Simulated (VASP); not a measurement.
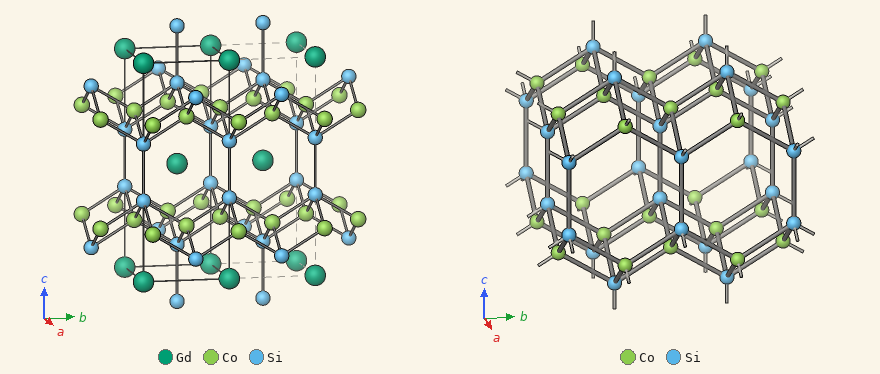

Left: the structure. Right: its underlying net. Nodes are coloured by element. Edges to nodes outside the piece are drawn as stubs.

The compound is GdCo2Si2 (space group I4/mmm, No. 139), taken as a cell listed in the Materials Project, as set up for an electronic-structure calculation.

Bonds are taken as Co–Si below 2.5 Å and Si–Si below 2.9 Å; Gd is left out of the net, as the electropositive filling of the structure. Simplification: prune 0- and 1-connected atoms, fold 2-connected ones into links.

The result is a binodal (4,5)-connected, three-periodic net: Co is a 4-connected node; Si is a 5-connected node, in the ratio 1:1. It is the tcs net, known from the Cr-Si framework of the ThCr2Si2 type with its Si-Si bonds. It is a single net, without interpenetration.

```csv
node,links,point symbol,coordination sequence
Co,4,4⁴·6²,4 12 26 40 64 98 120 160
Si,5,4⁴·6⁶,5 12 24 44 65 90 129 164
```

The PBE single point behind this (5 atoms in its input) took 20 min (wall time) on one MPI rank of Intel Xeon Platinum 8488C (Sapphire Rapids). The command was `mpirun -np 1 vasp_std > vasp.out`. The host was shared, so the time is rough.
